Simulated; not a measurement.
**Br: one change and its effect**

System: Br (I4/mmm, 1 atom in the cell).
Method of the first run: Kohn-Sham DFT of a periodic cell, LDA, built-in PAW, no spin polarisation.

The structure derives from a Materials Project entry. Text and figures count atoms from 1; the logs count them from 0 in places.

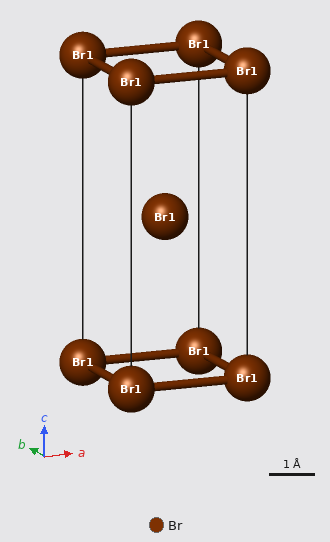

The starting structure (ball-and-stick view of the cell 2 times as large as that of the calculation, set on its symmetry axes, seen slightly off an axis; atoms are numbered from 1 in the order of the input). An atom can appear more than once, as a periodic image. Near neighbours in the periodic cell (some may lie outside the picture): Br has 4 Br at 2.85 Å.

The input, the first run:
```yaml
crystal:
  lattice:
    - [-1.423491705, 1.423491705, 3.57751737]
    - [1.423491705, -1.423491705, 3.57751737]
    - [1.423491705, 1.423491705, -3.57751737]
  atoms:
    - { symbol: Br, position: [0.0, 0.0, 0.0] }
hamiltonian:
  xc: lda
  pseudopotentials: { kind: paw }
kpoints:
  mp_grid: { grid: [13, 13, 13] }
scf:
  occupations: { method: fermi_dirac, width: 0.05 }
output:
  forces: true
  stress: true
  eigenvalues: true
relax:
  f_tol: 0.01
  max_steps: 40
  cell: { stress_tol: 0.05 }
```

Command:
```bash
dft run input.yaml --threads 2 --pin off --max-ram 5632MiB --backend cpu --events-out ev --progress --plain --runs-dir out
```

Hardware: 2 threads of Arm Neoverse V1, 112 GiB of memory available, shared host.

Output, shortened to warnings, some set-up lines, iterations and results (the first run):
```
Basis set: ecut = 420 eV, 575 PW (Γ), FFT grids on a1+a3, a2+a3, a3
Symmetry: 16 space group operations
k-points: 196 of 2197
Initial density: superposition of atomic densities (neutral atoms: chi_scale 0, normalization atom), corrected by the library's trained network
[...]
SCF iter   1: F=—  HF=-2693.710282 eV  |F-HF|=—  |Δ(HF+E_count)|=         —  Δρ=4.16e-3  dr2=2.52e-3  ethr=1.77e-3  ⟨swp⟩=7.5  Hψ=14249  notcnv=0
SCF iter   2: F=—  HF=-2693.709783 eV  |F-HF|=—  |Δ(HF+E_count)|=   4.99e-4  Δρ=2.53e-3  dr2=1.07e-3  ethr=3.60e-5  ⟨swp⟩=2.0  Hψ=3517  notcnv=0  defer=1
SCF iter   3: F=—  HF=-2693.709699 eV  |F-HF|=—  |Δ(HF+E_count)|=   8.40e-5  Δρ=7.02e-4  dr2=1.43e-4  ethr=1.53e-5  ⟨swp⟩=2.0  Hψ=2185  notcnv=0  defer=1
SCF iter   4: F=—  HF=-2693.709638 eV  |F-HF|=—  |Δ(HF+E_count)|=   6.06e-5  Δρ=2.48e-4  dr2=1.56e-5  ethr=2.04e-6  ⟨swp⟩=2.1  Hψ=2194  notcnv=0  defer=1
SCF iter   5: F=—  HF=-2693.709636 eV  |F-HF|=—  |Δ(HF+E_count)|=   2.36e-6  Δρ=1.72e-4  dr2=8.16e-6  ethr=2.23e-7  ⟨swp⟩=2.0  Hψ=2219  notcnv=0  defer=1
[... 32 lines ...]
SCF iter   4: F=—  HF=-2693.727493 eV  |F-HF|=—  |Δ(HF+E_count)|=  1.00e-11  Δρ=7.66e-7  dr2=7.72e-11  ethr=1.14e-11  ⟨swp⟩=2.7  Hψ=2384  notcnv=0
SCF iter   5: F=—  HF=-2693.727493 eV  |F-HF|=—  |Δ(HF+E_count)|=  6.82e-12  Δρ=5.55e-7  dr2=5.38e-11  ethr=1.00e-12  ⟨swp⟩=7.4  Hψ=7178  notcnv=0
SCF iter   6: F=-2693.727493 eV  HF=-2693.727493 eV  |F-HF|=7.28e-12  |Δ(HF+E_count)|=  2.23e-11  Δρ=2.33e-7  dr2=8.97e-12  ethr=1.00e-12  ⟨swp⟩=5.0  Hψ=6499  notcnv=0
SCF 6 converged in 6 iterations: F = -2693.727493 eV  dr2 = 8.97e-12
relax step   6: F+E_penalty+E_count = -2693.72749300 eV  Δ(F+E_penalty+E_count) = +4.851e-4 eV  max|allowed force component| = 0.000e0 eV/Å  Δτ_max = 0.0000 Å  P = +0.006 GPa …
basis re-selected at this cell: Δ(F+E_penalty+E_count) = +4.851e-4 eV, ΔP = +0.001 GPa vs the last step (what re-selecting the basis moved, of the pressure what is left beyond the Pulay correction that the steps carried, after the strain that the cell walked since its last selection, with what the …
SCF converged after 6 iterations
Free energy (F): -2693.727493 eV
Harris-Foulkes:  -2693.727493 eV  (|F-HF|=7.28e-12)
Internal energy: -2693.722863 eV  (E = F + TS)
E sigma→0 (E₀):  -2693.725178 eV
Entropy (-TS):   -0.004630 eV (-4.630 meV/atom)
Fermi energy:    4.559911 eV
--- Per-component energies (eV) ---
  E_band       = -13.452387
  E_kinetic    = 132.369382
  E_local      = -186.893057  (includes V_loc(G=0)·N_el)
  E_nonlocal   = 71.864275
  E_hartree    = 42.556090
  E_xc         = -259.855980
  E_vxc        = -103.263852  (∫ρ·V_xc dr)
  E_paw        = -2161.187907  (= ΣΔE_a)
  E_vpaw       = -12.641305  (= ΣTr[D̂ρ^β])
  E_aug_tail   = -0.000000  (compensation charges beyond the density's cutoff)
  E_ewald      = -332.782178
  E_core_change = 0.206511  (= ΣΔE_core)
  E_smearing   = -0.004630  (= −TS)
  E_closure    = 0.000000  (closes the sum)
  Σ components = -2693.727493   (vs F -2693.727493, Δ=0.00e0)
--- Forces (eV/Å), atoms counted from 1 ---
  atom   1  Br    -0.00000000     0.00000000     0.00000000
  max |Σ_I F_I| component: 2.35e-29 eV/Å
--- Stress (GPa, compression-positive) ---
        0.004766       0.000000       0.000000
        0.000000       0.004766      -0.000000
        0.000000       0.000000       0.009408
  P = ⅓ Tr σ = 0.0063 GPa (0.063 kbar)
--- Relaxed structure (5 steps of the walk, 5 accepted, 1 SCFs on fresh bases) ---
  F+E_penalty+E_count = -2693.72749300 eV   max|allowed force component| = 0.000e0 eV/Å   (the final SCF, on the basis selected at the relaxed cell)
  cell:  # Å, volume = 26.3752 Å³
    - [-1.3944647231185652, 1.3944647231185652, 3.3909470950294995]
    - [1.3944647231185652, -1.3944647231185652, 3.3909470950294995]
    - [1.3944647231185652, 1.3944647231185652, -3.3909470950294995]
  atoms:
    - { symbol: Br, position: [0.0, 0.0, 0.0] }
```

The input of the second run differs as follows (lines with − go, lines with + come):
```diff
+  max_iter: 100
+  max_displacement: 5.0
```

What does this change do to the results?

Both reach the same energy, so the change doesn't alter the result. The volume per atom goes from 26.38 to 26.41 Å³. The SCF takes 29 iterations over all geometry steps against 30.

Output, shortened to warnings, some set-up lines, iterations and results (the second run):
```
Basis set: ecut = 420 eV, 575 PW (Γ), FFT grids on a1+a3, a2+a3, a3
Symmetry: 16 space group operations
k-points: 196 of 2197
Initial density: superposition of atomic densities (neutral atoms: chi_scale 0, normalization atom), corrected by the library's trained network
[...]
SCF iter   1: F=—  HF=-2693.710282 eV  |F-HF|=—  |Δ(HF+E_count)|=         —  Δρ=4.16e-3  dr2=2.52e-3  ethr=1.77e-3  ⟨swp⟩=7.5  Hψ=14249  notcnv=0
SCF iter   2: F=—  HF=-2693.709783 eV  |F-HF|=—  |Δ(HF+E_count)|=   4.99e-4  Δρ=2.53e-3  dr2=1.07e-3  ethr=3.60e-5  ⟨swp⟩=2.0  Hψ=3517  notcnv=0  defer=1
SCF iter   3: F=—  HF=-2693.709699 eV  |F-HF|=—  |Δ(HF+E_count)|=   8.40e-5  Δρ=7.02e-4  dr2=1.43e-4  ethr=1.53e-5  ⟨swp⟩=2.0  Hψ=2185  notcnv=0  defer=1
SCF iter   4: F=—  HF=-2693.709638 eV  |F-HF|=—  |Δ(HF+E_count)|=   6.06e-5  Δρ=2.48e-4  dr2=1.56e-5  ethr=2.04e-6  ⟨swp⟩=2.1  Hψ=2194  notcnv=0  defer=1
SCF iter   5: F=—  HF=-2693.709636 eV  |F-HF|=—  |Δ(HF+E_count)|=   2.36e-6  Δρ=1.72e-4  dr2=8.16e-6  ethr=2.23e-7  ⟨swp⟩=2.0  Hψ=2219  notcnv=0  defer=1
[... 31 lines ...]
SCF iter   5: F=—  HF=-2693.727493 eV  |F-HF|=—  |Δ(HF+E_count)|=  7.28e-12  Δρ=7.13e-7  dr2=9.12e-11  ethr=1.00e-12  ⟨swp⟩=7.4  Hψ=7188  notcnv=0
SCF iter   6: F=—  HF=-2693.727493 eV  |F-HF|=—  |Δ(HF+E_count)|=  3.91e-11  Δρ=3.36e-7  dr2=1.93e-11  ethr=1.29e-12  ⟨swp⟩=1.2  Hψ=1644  notcnv=0
SCF iter   7: F=-2693.727493 eV  HF=-2693.727493 eV  |F-HF|=9.09e-13  |Δ(HF+E_count)|=  9.55e-12  Δρ=6.87e-8  dr2=8.61e-13  ethr=1.00e-12  ⟨swp⟩=6.0  Hψ=5475  notcnv=0
SCF 6 converged in 7 iterations: F = -2693.727493 eV  dr2 = 8.61e-13
relax step   6: F+E_penalty+E_count = -2693.72749255 eV  Δ(F+E_penalty+E_count) = +4.780e-4 eV  max|allowed force component| = 0.000e0 eV/Å  Δτ_max = 0.0000 Å  P = -0.008 GPa …
basis re-selected at this cell: Δ(F+E_penalty+E_count) = +4.780e-4 eV, ΔP = +0.001 GPa vs the last step (what re-selecting the basis moved, of the pressure what is left beyond the Pulay correction that the steps carried, after the strain that the cell walked since its last selection, with what the …
SCF converged after 7 iterations
Free energy (F): -2693.727493 eV
Harris-Foulkes:  -2693.727493 eV  (|F-HF|=9.09e-13)
Internal energy: -2693.722873 eV  (E = F + TS)
E sigma→0 (E₀):  -2693.725183 eV
Entropy (-TS):   -0.004620 eV (-4.620 meV/atom)
Fermi energy:    4.545335 eV
--- Per-component energies (eV) ---
  E_band       = -13.551643
  E_kinetic    = 132.364448
  E_local      = -187.231381  (includes V_loc(G=0)·N_el)
  E_nonlocal   = 71.863789
  E_hartree    = 42.676234
  E_xc         = -259.852725
  E_vxc        = -103.259666  (∫ρ·V_xc dr)
  E_paw        = -2161.187856  (= ΣΔE_a)
  E_vpaw       = -12.641296  (= ΣTr[D̂ρ^β])
  E_aug_tail   = -0.000000  (compensation charges beyond the density's cutoff)
  E_ewald      = -332.561893
  E_core_change = 0.206511  (= ΣΔE_core)
  E_smearing   = -0.004620  (= −TS)
  E_closure    = -0.000000  (closes the sum)
  Σ components = -2693.727493   (vs F -2693.727493, Δ=0.00e0)
--- Forces (eV/Å), atoms counted from 1 ---
  atom   1  Br    -0.00000000     0.00000000     0.00000000
  max |Σ_I F_I| component: 3.16e-30 eV/Å
--- Stress (GPa, compression-positive) ---
       -0.000681       0.000000       0.000000
        0.000000      -0.000681       0.000000
        0.000000       0.000000      -0.021542
  P = ⅓ Tr σ = -0.0076 GPa (-0.076 kbar)
--- Relaxed structure (5 steps of the walk, 5 accepted, 1 SCFs on fresh bases) ---
  F+E_penalty+E_count = -2693.72749255 eV   max|allowed force component| = 0.000e0 eV/Å   (the final SCF, on the basis selected at the relaxed cell)
  cell:  # Å, volume = 26.4111 Å³
    - [-1.3944970949580957, 1.3944970949580957, 3.395404942223292]
    - [1.3944970949580957, -1.3944970949580957, 3.395404942223292]
    - [1.3944970949580957, 1.3944970949580957, -3.395404942223292]
  atoms:
    - { symbol: Br, position: [0.0, 0.0, 0.0] }
```

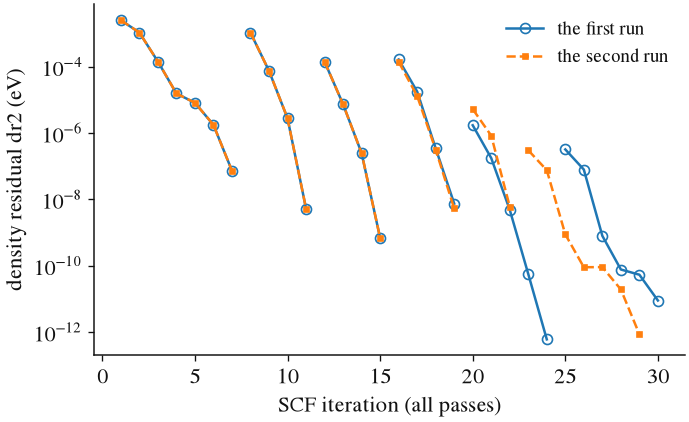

Convergence of the two runs: density residual dr2 against the SCF iteration. A break in a curve parts two SCF passes. The first run takes 30 iterations in all, and the second run takes 29.

The two runs side by side:

| quantity | the first run | the second run |
| --- | --- | --- |
| outcome | converged | converged |
| free energy per atom (eV) | −2693.7275 | −2693.7275 |
| energy per atom, smearing taken to zero (eV) | −2693.7252 | −2693.7252 |
| gap on the mesh (eV) | 0.00 | 0.00 |
| pressure (GPa) | 0.01 | −0.01 |
| volume per atom (Å³) | 26.38 | 26.41 |
| largest force (eV/Å) | 0.000 | 0.000 |
| SCF iterations | 30 | 29 |
| irreducible k-points | 196 | 196 |
| wall time (shared host) | 11 s | 11 s |

For the first run: The cell holds an odd number of electrons but the run has no spin polarisation. For the second run: This input holds a deliberate fault: relaxation steps far too long (`relax.max_displacement`). It hardly changed the energy here: the run converged to that of the sound run within 1 meV per atom.
